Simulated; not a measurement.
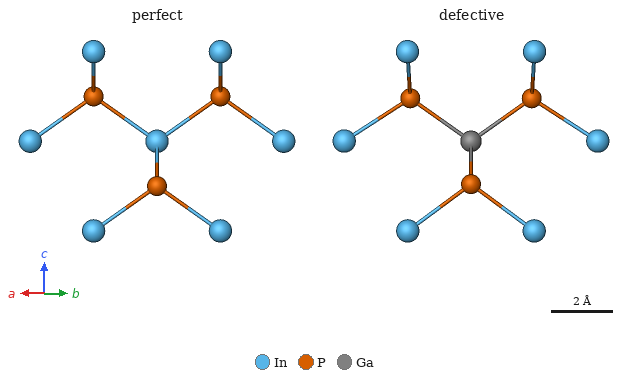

Left: perfect InP. Right: the same region with one point defect, after relaxing the atoms in a supercell of 16 sites. A ball-and-stick model of the atoms within 4.6 Å of one point, in a slice 5.0 Å thick across the line of sight, seen along [110].

Level of theory: DFT PBE, scalar-relativistic, plane waves, PAW. Set-up: plane-wave cutoff 420 eV; k-point mesh 4 × 4 × 4; occupations gaussian; smearing width 0.02 eV; collinear spin. The cell is small and the k-mesh coarse, so the numbers are rough. A uniform background neutralises the charged cell. The axes drawn are those of the host's conventional cell.

What kind of defect was made?

An indium atom is replaced by gallium.

The charge state of the cell is +1.

What does the relaxation do around it?

In the host the In atom has 4 P at 2.58 Å; the Ga atom ends with 4 P at 2.47 Å. Of the host's atoms, a phosphorus atom moves furthest from its site, by 0.11 Å.

Wall times with 16 atoms in the input, where recorded: PBE single point, 6.8 s on 4 threads of virtual AMD Turin (Zen 5); PBE relaxation, 1.8 min on 4 threads of Arm Neoverse N1. This isn't a like-for-like benchmark. The machines were shared, and the program was a development build.
